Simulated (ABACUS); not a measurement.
# A series of single points on CoO

System: CoO (2 atoms in the cell).
Method: Kohn-Sham DFT of a periodic cell, PBEsol, PseudoDojo NC SR 0.4.1 PBEsol standard, spin-polarised (ABACUS 3.10.1).

The 7 runs differ only in the geometry, by an even scaling of the cell at fixed fractional positions. The structure derives from an entry of the Crystallography Open Database.

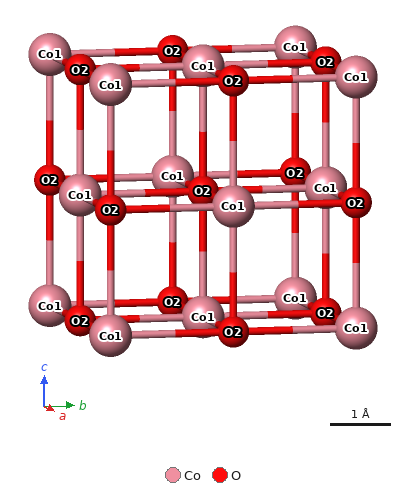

Figure 1. The structure of run 4 (ball-and-stick view of the cell 4 times as large as that of the calculation, set on its symmetry axes, seen slightly off an axis; atoms are numbered from 1 in the order of the input). An atom can appear more than once, as a periodic image.

**Input of run 4**
```
INPUT_PARAMETERS
suffix              CoO
calculation         scf
basis_type          pw
pseudo_dir          ./
symmetry            1
dft_functional      pbesol
ecutwfc             97
pseudo_rcut         7
nspin               2
nbands              17
ks_solver           dav
smearing_method     fd
smearing_sigma      0.00367493
scf_thr             1e-08
scf_nmax            100
mixing_type         broyden
mixing_beta         0.4
cal_force           1
cal_stress          1
kpar                4
```

**File STRU of run 4**
```
ATOMIC_SPECIES
Co 58.9332 Co.upf
O 15.9990 O.upf

LATTICE_CONSTANT
1.8897261246

LATTICE_VECTORS
0.0000000000 2.1315000000 2.1315000000
2.1315000000 0.0000000000 2.1315000000
2.1315000000 2.1315000000 0.0000000000

ATOMIC_POSITIONS
Direct

Co
0.0
1
0.0000000000 0.0000000000 0.0000000000 1 1 1 mag 2

O
0.0
1
0.5000000000 0.5000000000 0.5000000000 1 1 1 mag 0
```

**File KPT of run 4**
```
K_POINTS
0
Gamma
11 11 11 0 0 0
```

Command:
```bash
OMP_NUM_THREADS=1 mpirun -np 4 abacus > log
```

Run 5 differs from it as follows:
```diff
-0.0000000000 2.1315000000 2.1315000000
-2.1315000000 0.0000000000 2.1315000000
-2.1315000000 2.1315000000 0.0000000000
+0.0000000000 2.1456163054 2.1456163054
+2.1456163054 0.0000000000 2.1456163054
+2.1456163054 2.1456163054 0.0000000000
```

**Results, with one run withheld**

| run | volume per atom (Å³) | free energy per atom, from the lowest run given (meV) | pressure (GPa) |
| --- | --- | --- | --- |
| 1 | 9.103 | 0.00 | −0.64 |
| 2 | 9.297 | 3.02 | −4.38 |
| 3 | 9.490 | 10.37 | −7.85 |
| 4 | 9.684 | 21.80 | −11.12 |
| 5 | 9.878 | ? | ? |
| 6 | 10.071 | 55.74 | −16.85 |
| 7 | 10.265 | 77.58 | −19.28 |

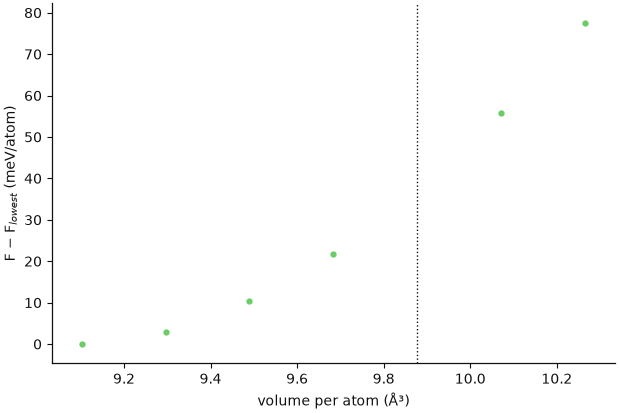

Figure 2. Free energy per atom of the runs given; the dotted line marks run 5.

Fit the runs given and predict run 5.

A cubic polynomial in V^(−2/3) (the Birch–Murnaghan form), fitted to the 6 runs given, misses them by at most 0.04 meV per atom. With x = V^(−2/3) − 0.22082 Å⁻², it reads F = 18.705 − 4216.2 x + 2.4245e+05 x² − 5.8841e+05 x³ (meV per atom). At run 5 it gives 37.09 meV per atom, and the run itself gives 37.03. The slope of the fit gives a pressure −dF/dV of −14.06 GPa there, and the run prints −14.13 GPa. The two needn't agree exactly: the fit is approximate, and the printed stress carries an error of its own. The fit has no minimum inside this range.

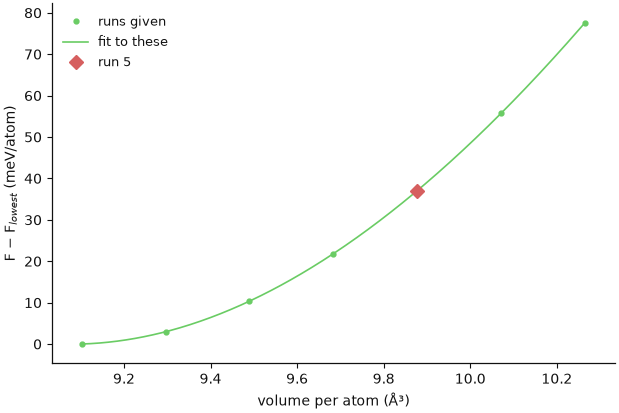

Figure 3. The fit and the withheld run.

**Some lines of the output (run 5)**
```
[...]
 E_Fermi        0.9766888627         13.2885337061
 E_Fermi        0.9953419333         13.5423217514
 E_Fermi        1.0040147479         13.6603214476
 E_Fermi        0.9979070888         13.5772224827
 E_Fermi        1.0007509429         13.6159151025
 E_Fermi        1.0013850922         13.6245431465
 E_Fermi        1.0014208625         13.6250298260
 E_Fermi        1.0015102277         13.6262457024
 E_KS(sigma->0) -338.5347156494      -4606.0011036416
 E_Fermi        1.0014736557         13.6257481151
 final etot is -4606.0167175 eV
 EFERMI = 13.625748115 eV
 TOTAL-PRESSURE: -141.295022 KBAR
 !FINAL_ETOT_IS -4606.0167175347805824 eV
```

Timing: 7 timed runs behind this (PBEsol equation of state; inputs of 2 atoms) needed 12 to 16 s of wall time each (median 14 s), on 4 MPI ranks of Intel Xeon 6975P-C (Granite Rapids). The hosts were shared with other jobs, which can slow a run.
